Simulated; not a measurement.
System: Co, space group P-3m1 (No. 164).

Starting cell:
```xyz
2
Lattice="2.4874 0.0000 0.0000 -1.2437 2.1541 0.0000 0.0000 0.0000 4.0633" Properties=species:S:1:pos:R:3 pbc="T T T"
Co    1.2437    0.7180    1.0559
Co    0.0000    1.4361    3.0074
```

How it was computed, with an electronic-structure code: homogeneous strain of a crystal along one Voigt pattern with engineering shear, fractional coordinates fixed, by plane-wave density functional theory with PAW datasets, free energies less that of the undisturbed cell; scalar-relativistic. Level: PBEsol, collinear spin.

```csv
setting,value
wave cutoff,420 eV
k mesh,24×24×12
occupations,Gaussian
smearing width,0.15 eV
k shift,"(0, 0, 0) (mesh steps)"
start,as given
strain pattern,"(1, 0, 0, 0, 0, 0) (xx yy zz yz xz xy with engineering shear)"
```

What does the calculation give for the energy change against strain? The strain takes the values −0.020, −0.010, 0.000, 0.005, 0.015, 0.020.

The energy falls towards negative values, so the start isn't a stationary minimum along this path. The energy change rises from −6.78 meV/atom at strain −0.020 to 16.80 meV/atom at 0.020.

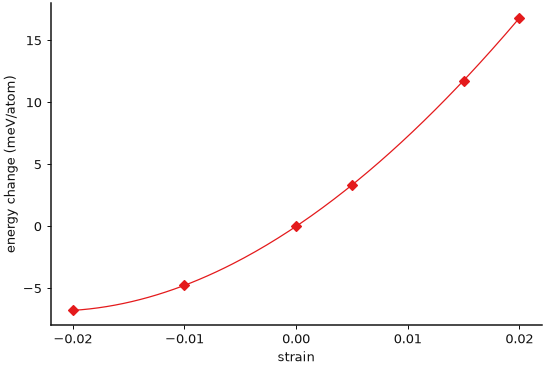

Caveats: reference crystal is not relaxed; state may not be the lowest.

Run times: 6 of the runs behind this (PBEsol single point; inputs of 2 atoms) took 51 s to 2.7 min of wall time each (median 2.6 min), on one thread of Intel Xeon at 2.7 GHz. Launch command: `dft run input.yaml --threads 1 --pin off --max-ram 2560MiB --backend cpu --events-out ev --progress --plain --runs-dir out`. The hosts were shared, so the times are rough. The program was a development build.
